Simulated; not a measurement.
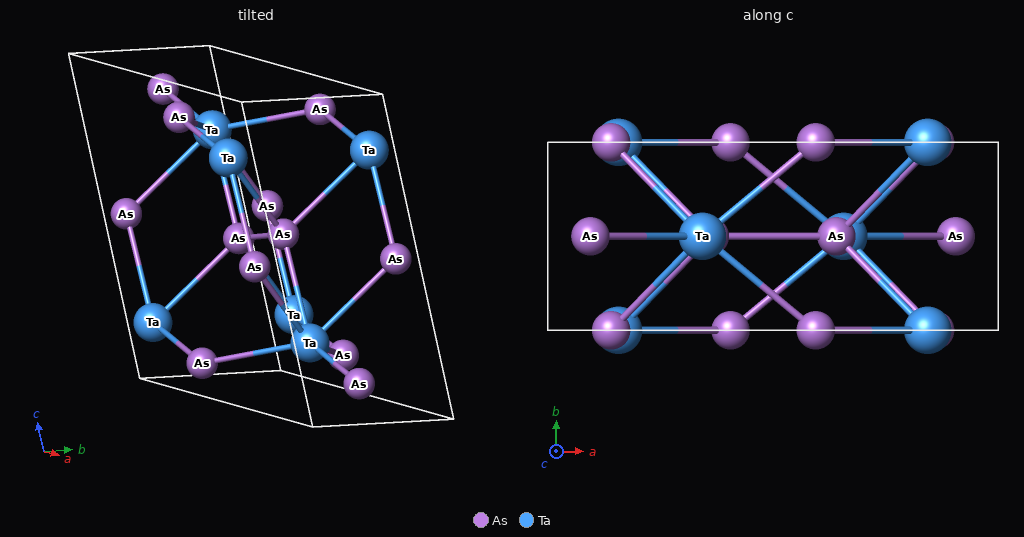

Ball-and-stick representation of a periodic structure, projected slightly off an axis and along the c axis. The conventional unit cell is drawn as a box.

TaAs₂, space group C2/m (No. 12), a = 9.437 Å, b = 3.419 Å, c = 7.838 Å, α = 90.00°, β = 119.70°, γ = 90.00°. Starting structure: a structure listed in the Materials Project. Earlier steps of the study, as a rule a relaxation of our own, may have changed the cell and positions, so they can lie some per cent off the listed ones. It went into a calculation with the program.

This one geometry was computed with an electronic-structure code (DFT, plane waves, PAW) at four levels of theory: PBE with spin-orbit coupling, PBEsol, r2SCAN and LDA.

> Which level gives the highest pressure at this volume, and what does that say about its equilibrium volume?

Highest: PBE with spin-orbit coupling (-0.1 GPa), which points to the largest equilibrium volume. Lowest, with the smallest volume: LDA (-8.0 GPa). Levels within 0.5 GPa of each other can't be told apart.

> How does the band gap change with the level of theory?

All levels give a metal.

> Collect the results in a table.

| level | cutoff (eV) | k-mesh of the run's cell | gap (eV) | pressure (GPa) |
| --- | --- | --- | --- | --- |
| PBE with spin-orbit coupling | 420 | 10×10×4 | metal | -0.1 |
| PBEsol | 420 | 10×10×4 | metal | -5.1 |
| r2SCAN | 500 | 10×10×4 | metal | -2.3 |
| LDA | 420 | 10×10×4 | metal | -8.0 |

Gaps are taken on the k-mesh, the band path or extra points of each run.

Wall time of the runs with 6 atoms in the input: PBEsol single point, 9.2 s; LDA single point, 9.5 s; r2SCAN single point, 23 s; PBE single point with spin-orbit coupling, 1.8 min. They ran on 4 threads of Arm Neoverse V2. Launch command: `dft run input.yaml --threads 4 --pin off --max-ram 7168MiB --backend cpu --events-out ev --progress --plain --runs-dir out`. Each time covers all that its run computed. The hosts were shared, so the times are rough. The program was a development build.
